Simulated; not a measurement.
## Field-gradient calculation of I

- system: I (I4/mmm, 1 atom in the cell)
- method: DFT, PBEsol, PAW with the program's default frozen-core files, scalar-relativistic, no spin polarisation

The structure derives from a Materials Project entry. Its volume is 0.96 times that of the source entry. It belongs to a series of runs on one base structure; here: functional pbesol, volume scaled by 0.96, PAW files. Figures and captions count atoms from 1; the log counts them from 0 in places.

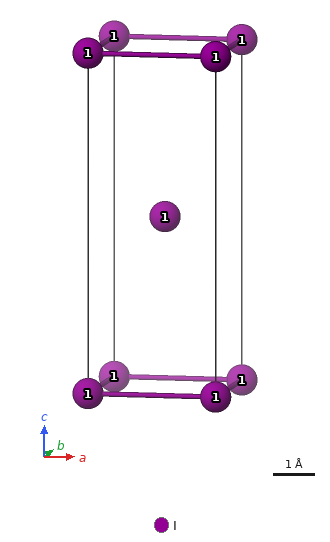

Fig. 1: The structure (ball-and-stick view of the cell 2 times as large as that of the calculation, set on its symmetry axes, seen slightly off an axis; atoms are numbered from 1 in the order of the input). Near neighbours in the crystal (not all of them lie inside the picture): I has 4 I at 3.19 Å.

**Results in brief**

```csv
quantity,value
outcome,converged
space group (tolerance 0.01 Å),I4/mmm (139)
electrons treated,17
free energy,−7432.2057 eV
Fermi energy,5.221 eV
pressure,−0.50 GPa
field gradient V_zz (10²¹ V/m²),I −80.01
largest force (length of the vector),under 0.001 eV/Å
hardware,"1 thread of Arm Neoverse V2, 24 GiB of memory available, shared host"
wall time,18 s
peak memory,0.51 GiB
```

**Remarks**

The program warns: the field gradients leave out spin–orbit coupling. The cell holds an odd number of electrons but the run has no spin polarisation.

**The input**
```yaml
crystal:
  lattice:
    - [-1.5955958068, 1.5955958068, 4.2071683937]
    - [1.5955958068, -1.5955958068, 4.2071683937]
    - [1.5955958068, 1.5955958068, -4.2071683937]
  atoms:
    - { symbol: I, position: [0.0, 0.0, 0.0] }
kpoints:
  mp_grid: { grid: [18, 18, 18] }
scf:
  occupations: { method: fermi_dirac, width: 0.08 }
hamiltonian:
  xc: pbesol
  pseudopotentials: { kind: paw }
output:
  forces: true
  stress: true
  eigenvalues: true
  efg: { contact_densities: true }
  write_density: true
  write_potential: true
  elf: true
  volumetric_format: npy
```

Launched with:
```bash
dft run input.yaml --threads 1 --pin off --max-ram 2048MiB --backend cpu --events-out ev --progress --plain --runs-dir out
```

**The program's output**
```
I: output.efg is read without spin–orbit coupling, which moves field gradients at and beside such atoms by some per cent and up to a factor of two; PAW files take it under magnetization.noncollinear and magnetization.spin_orbit
Engine: dft, aarch64-unknown-linux-gnu
Pseudopotentials: kind: paw
Pseudopotential: I, paw, valence charge 17, recommended cutoff 420 eV (normal), I.paw
Functional definition: PBEsol
  exchange = pbesol_x
  correlation = pbesol_c
Crystal: 1 atoms, lattice volume = 42.845 Å³
Basis set: ecut = 420 eV, 811 PW (Γ), exchange–correlation on 64×64×64 points (8 copies of the dense FFT grid, shifted against one another)
Bands: 13, of which v1, the nominal top of the filled ones, is band 9 counted from 1 (8 counted from 0)
Symmetry: 16 space group operations
Space group: I4/mmm (ITA 139), of the structure as read, at distance tolerance 3.5e-5 Å
k-points: 480 of 5832
Non-local potential: I, projectors of the file, l = 0: 2, l = 1: 2, l = 2: 2, l = 3: 2
PAW form: soft (Blöchl's): semilocal exchange-correlation on the pseudo side does not see the compensation charge
PAW frozen core: I, regenerated for the run's functional, and the local potential with it (the file was generated under x = pbe(κ = 0.804, μ = 0.2195149727645171), c = pbe(β = 0.06672455060314922))
PAW one-centre angular grid: I, 590 points (default); XC on 64 Gauss nodes
Initial density: superposition of atomic densities (neutral atoms: chi_scale 0, normalization atom), corrected by the library's trained network
Initial wavefunctions: pseudopotential atomic-orbital guess
Functional: x = pbesol(κ = 0.804, μ = 0.12345679012345678), c = pbesol(β = 0.046)
SCF iter   1: F=—  HF=-7432.205948 eV  |F-HF|=—  |Δ(HF+E_count)|=         —  Δρ=1.39e-3  dr2=4.88e-4  ethr=1.77e-3  ⟨swp⟩=6.0  Hψ=41562  notcnv=0
preconditioner: auto → LDOS  [metal: Δε(μ)=0.021 eV  Ē_g=13.071 eV  σ=0.080 eV  W_gap=0.07  n_scr=10 (ndim 8)  ℏωp=15.0 eV  f_vac=0.176  D(μ)=0.60/eV (n_scr^D=2)  β→1.0]
SCF iter   2: F=—  HF=-7432.205685 eV  |F-HF|=—  |Δ(HF+E_count)|=   2.63e-4  Δρ=3.37e-4  dr2=5.95e-5  ethr=2.87e-6  ⟨swp⟩=2.3  Hψ=14267  notcnv=0
SCF iter   3: F=—  HF=-7432.205678 eV  |F-HF|=—  |Δ(HF+E_count)|=   7.35e-6  Δρ=1.49e-4  dr2=8.37e-6  ethr=3.50e-7  ⟨swp⟩=2.2  Hψ=10133  notcnv=0
SCF iter   4: F=—  HF=-7432.205674 eV  |F-HF|=—  |Δ(HF+E_count)|=   4.17e-6  Δρ=2.25e-5  dr2=2.12e-7  ethr=4.93e-8  ⟨swp⟩=2.0  Hψ=10306  notcnv=0
iter 5 did not close the SCF: its close was put off for the readings that it lacked (scf_convergence_deferred on its scf_iter line)
SCF iter   5: F=-7432.205674 eV  HF=-7432.205674 eV  |F-HF|=2.46e-8  |Δ(HF+E_count)|=   4.15e-8  Δρ=7.96e-6  dr2=1.95e-8  ethr=1.25e-9  ⟨swp⟩=2.0  Hψ=10324  notcnv=0
SCF iter   6: F=-7432.205674 eV  HF=-7432.205674 eV  |F-HF|=2.15e-9  |Δ(HF+E_count)|=   1.17e-8  Δρ=2.65e-6  dr2=2.23e-9  ethr=1.15e-10  ⟨swp⟩=6.8  Hψ=40451  notcnv=0
SCF 1 converged in 6 iterations: F = -7432.205674 eV  dr2 = 2.23e-9
  greatest PAW one-centre occupation: 0.999 electrons in one spin orbital (limit 2), on the I atom at site 0 (counted from 0), in its partial waves of l = 2
```

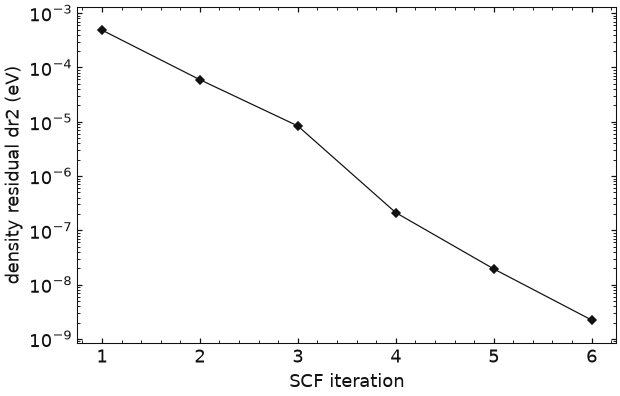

Fig. 2: Convergence of the self-consistent field: density residual dr2 against the SCF iteration. The residual falls at every step.

```
SCF converged after 6 iterations
Free energy (F): -7432.205674 eV
Harris-Foulkes:  -7432.205674 eV  (|F-HF|=2.15e-9)
Internal energy: -7432.193424 eV  (E = F + TS)
E sigma→0 (E₀):  -7432.199549 eV
Entropy (-TS):   -0.012249 eV (-12.249 meV/atom)
Fermi energy:    5.220933 eV
--- Per-component energies (eV) ---
  E_band       = -400.036972
  E_kinetic    = 188.739135
  E_local      = -2093.763990  (includes V_loc(G=0)·N_el)
  E_nonlocal   = -90.414109
  E_hartree    = 1068.309477
  E_xc         = -126.890337
  E_vxc        = -127.976210  (∫ρ·V_xc dr)
  E_paw        = -4734.399867  (= ΣΔE_a)
  E_vpaw       = -413.238574  (= ΣTr[D̂ρ^β])
  E_aug_tail   = 0.000015  (compensation charges beyond the density's cutoff)
  E_ewald      = -1644.185891
  E_core_change = 0.412142  (= ΣΔE_core)
  E_smearing   = -0.012249  (= −TS)
  E_closure    = 0.000000  (closes the sum)
  Σ components = -7432.205674   (vs F -7432.205674, Δ=0.00e0)
--- Forces (eV/Å), atoms counted from 1 ---
  atom   1  I     -0.00000000     0.00000000    -0.00000000
  max |Σ_I F_I| component: 3.94e-31 eV/Å
--- Stress (GPa, compression-positive) ---
       -0.482389       0.000000       0.000000
        0.000000      -0.482389       0.000000
        0.000000       0.000000      -0.548498
  P = ⅓ Tr σ = -0.5044 GPa (-5.044 kbar)
--- PAW observables at the nuclei: V_zz in 10²¹ V/m², potentials from the cell's mean, atoms counted from 1 ---
  atom   1  I  V_zz =   -80.007831   η = 0.0000   by run symmetry: allowed
            electrostatic potential = -8885.669449 V   contact ρ = 1601727.861128 e/Å³
--- Band table (eV; the first three rows and the last of 480) ---
  k-point 0: bands = ["-40.0466", "-40.0202", "-39.8210", "-39.8210", "-39.7656", "-8.7213", "2.8664", "6.1957", "6.1957", "9.2635", "12.6791", "13.3339", "17.6459"]
  k-point 1: bands = ["-40.0452", "-40.0207", "-39.8212", "-39.8212", "-39.7651", "-8.6562", "2.9209", "5.8826", "5.8860", "9.3802", "13.1407", "13.7571", "16.4721"]
  k-point 2: bands = ["-40.0413", "-40.0219", "-39.8218", "-39.8218", "-39.7637", "-8.4640", "3.0792", "5.1419", "5.1547", "9.6830", "14.3249", "14.8322", "15.2891"]
  k-point 479: bands = ["-40.0466", "-40.0203", "-39.8210", "-39.8210", "-39.7656", "-8.5820", "1.3344", "6.0769", "6.0769", "12.3421", "12.7352", "14.5836", "17.9902"]
```

**File rho_z.tsv**
```
# z_ang	rho[e/angstrom^3]
# format = dft-planar-average/11
# lattice	-1.595595807	1.595595807	4.207168394
# lattice	1.595595807	-1.595595807	4.207168394
# lattice	1.595595807	1.595595807	-4.207168394
# sites	1
# site	53	0.000000000	0.000000000	0.000000000
0.000000	8.640389e-1
0.149191	8.485710e-1
0.298382	8.035100e-1
0.447573	7.329092e-1
0.596764	6.434628e-1
0.745955	5.440841e-1
0.895145	4.449545e-1
1.044336	3.559145e-1
1.193527	2.842544e-1
1.342718	2.326429e-1
1.491909	1.986218e-1
1.641100	1.765474e-1
1.790291	1.609573e-1
1.939482	1.489415e-1
2.088673	1.400464e-1
2.237864	1.346549e-1
2.387055	1.328777e-1
2.536245	1.346549e-1
2.685436	1.400464e-1
2.834627	1.489415e-1
2.983818	1.609573e-1
3.133009	1.765474e-1
3.282200	1.986218e-1
3.431391	2.326429e-1
3.580582	2.842544e-1
3.729773	3.559145e-1
3.878964	4.449545e-1
4.028155	5.440841e-1
4.177345	6.434628e-1
4.326536	7.329092e-1
4.475727	8.035100e-1
4.624918	8.485710e-1
```

**File v_z.tsv**
```
# z_ang	v_es[eV]	v_tot[eV]
# format = dft-planar-average/11
# xc	pbesol
# density_cutoff_ev	1680
# datasets	I=:simpson_from_first_knot:soft:shift=-1262790
# lattice	-1.595595807	1.595595807	4.207168394
# lattice	1.595595807	-1.595595807	4.207168394
# lattice	1.595595807	1.595595807	-4.207168394
# sites	1
# site	53	0.000000000	0.000000000	0.000000000
0.000000	5.736079e0	-3.132891e0
0.149191	5.709564e0	-3.148596e0
0.298382	5.635795e0	-3.189736e0
0.447573	5.530929e0	-3.239980e0
0.596764	5.418427e0	-3.276545e0
0.745955	5.324860e0	-3.274793e0
0.895145	5.275796e0	-3.212138e0
1.044336	5.292483e0	-3.071202e0
1.193527	5.389547e0	-2.842398e0
1.342718	5.573153e0	-2.526034e0
1.491909	5.839286e0	-2.133377e0
1.641100	6.171898e0	-1.686901e0
1.790291	6.541933e0	-1.219877e0
1.939482	6.908495e0	-7.752600e-1
2.088673	7.224142e0	-4.017608e-1
2.237864	7.440937e0	-1.489771e-1
2.387055	7.518655e0	-5.898259e-2
2.536245	7.440937e0	-1.489771e-1
2.685436	7.224142e0	-4.017608e-1
2.834627	6.908495e0	-7.752600e-1
2.983818	6.541933e0	-1.219877e0
3.133009	6.171898e0	-1.686901e0
3.282200	5.839286e0	-2.133377e0
3.431391	5.573153e0	-2.526034e0
3.580582	5.389547e0	-2.842398e0
3.729773	5.292483e0	-3.071202e0
3.878964	5.275796e0	-3.212138e0
4.028155	5.324860e0	-3.274793e0
4.177345	5.418427e0	-3.276545e0
4.326536	5.530929e0	-3.239980e0
4.475727	5.635795e0	-3.189736e0
4.624918	5.709564e0	-3.148596e0
```

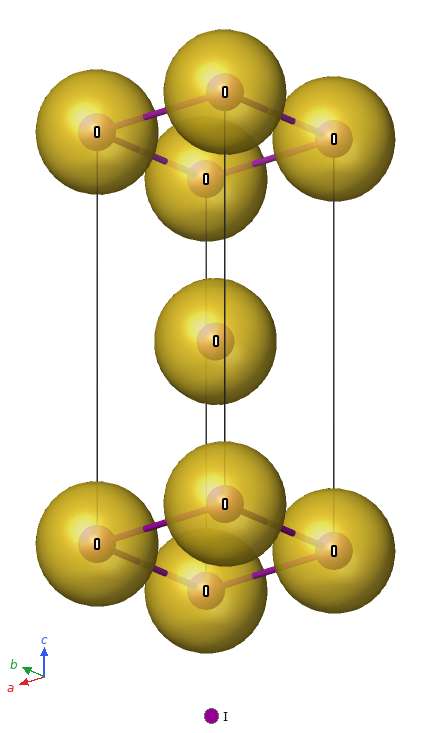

Fig. 3: Isosurface of the valence charge density (pseudo) at 0.4 e/Å³ (yellow), seen at an oblique angle. Sticks mark near contacts. The outline is the cell set on symmetry axes. At this value the density breaks into separate islands; it holds about 80 % of the electrons treated as valence. It is pinched off along the I–I (3.19 Å) contacts. On the grid the lowest density along these lines, outside the cores, is 0.23 e/Å³ (I–I, 3.19 Å). The plotted fields are those of the smooth pseudo-waves, so they aren't physical inside the PAW spheres.

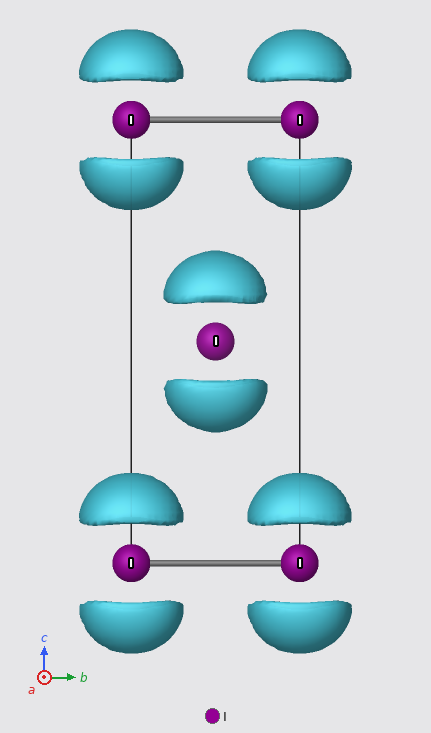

Fig. 4: Isosurface of the electron localisation function at 0.7 (cyan), seen along the a axis. Only the valence region is drawn (cores and ρ < 0.01 e/Å³ removed). Sticks mark near contacts. The outline is the cell set on symmetry axes. Profiles from the grid: I–I (3.19 Å): the ELF peaks at about 0.60 in the valence shell of I, 1.1 Å from its nucleus, and drops to about 0.35 between the two atoms.

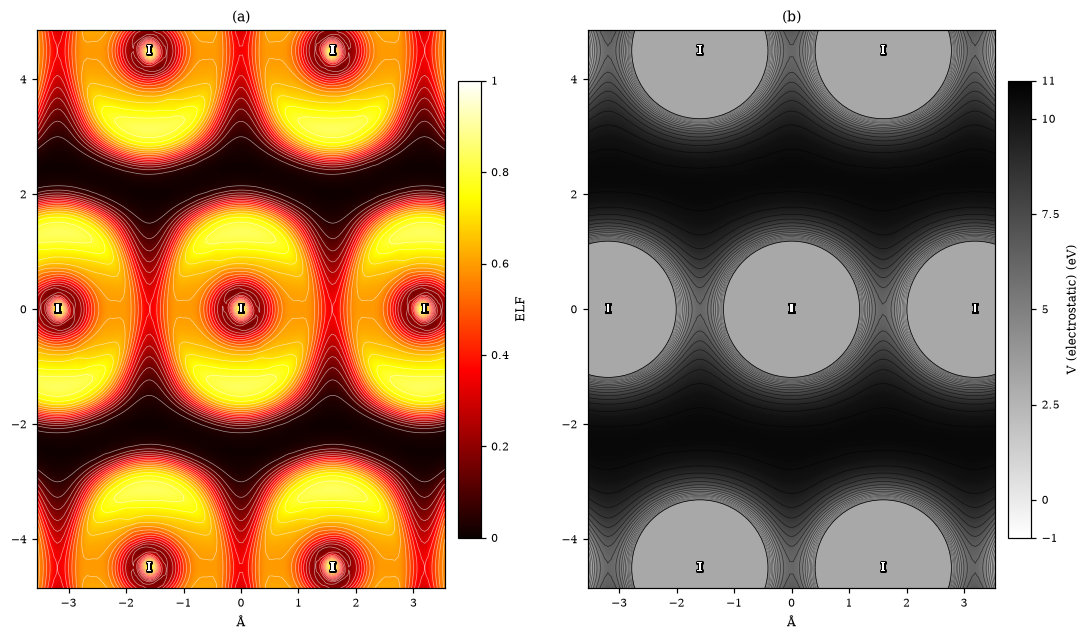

Fig. 5: (a) electron localisation function; (b) electrostatic potential energy of an electron on the (011̄) plane of the conventional cell. Grey discs, where drawn, cover atomic cores. The plane passes through I nuclei. I–I (3.19 Å): the ELF peaks at about 0.60 in the valence shell of I, 1.1 Å from its nucleus, and drops to about 0.35 between the two atoms. Outside the cores the potential energy rises away from the atoms and is highest about 2.4 Å from the nearest atoms; outside the discs it spans about 11 eV, and its zero is arbitrary.
